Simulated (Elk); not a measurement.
A periodic structure is given below.

```xyz
4
Lattice="4.0828 0.0000 0.0000 0.0000 4.0828 0.0000 0.0000 0.0000 5.6608" Properties=species:S:1:pos:R:3 pbc="T T T"
Al    0.0000    0.0000    0.0000
As    2.0414    0.0000    1.4152
Al    2.0414    2.0414    2.8304
As    0.0000    2.0414    4.2456
```

**Say what kind of structure these coordinates give.**

Formula: AlAs. It takes space group I-4m2 (No. 119) on a body-centred tetragonal lattice. Content of the cell: 2 Al, 2 As (Z = 2). The neighbours of Al are four As in a tetrahedral arrangement at 2.48 Å. Each As atom has four Al in a tetrahedral arrangement at 2.48 Å around it. The bonds build a three-dimensional framework.

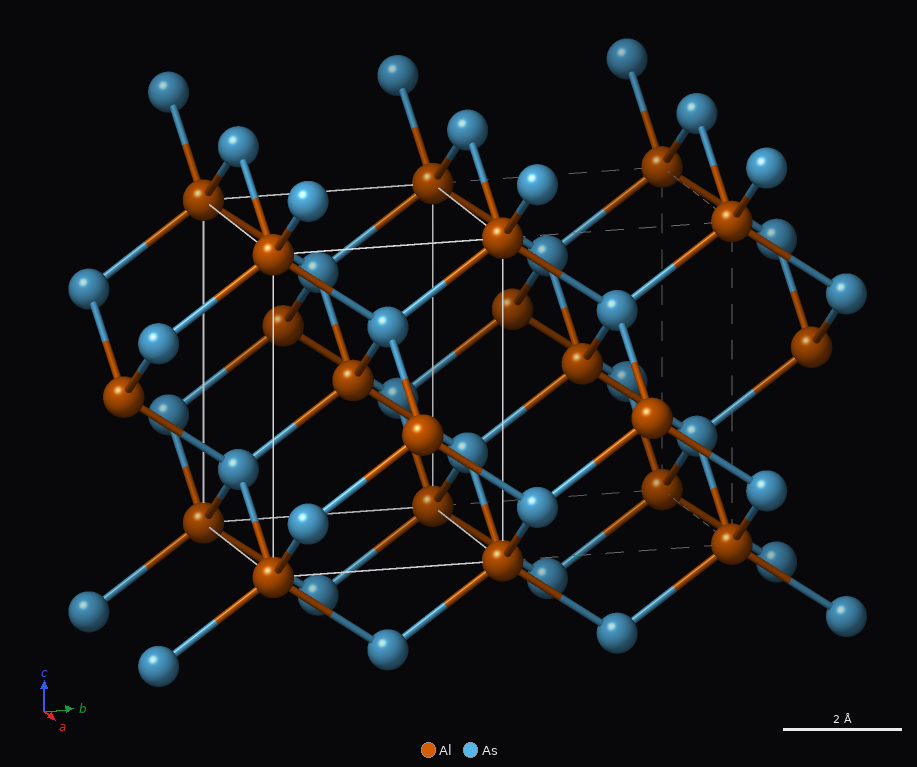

Structure drawing (ball-and-stick), viewed slightly off an axis. One conventional unit cell is drawn solid; the view covers 1×2×1 cells. Outside the box, the atoms bonded to those within are drawn. Colours: aluminium orange, arsenic blue.

The structure comes from a structure as deposited in the Crystallography Open Database. The cell was then strained or its atoms displaced on purpose. A calculation with Elk used it as input.

Run time: the Elk run behind this (2 atoms in its input) took 3.3 min of wall time on one thread (processor not recorded).
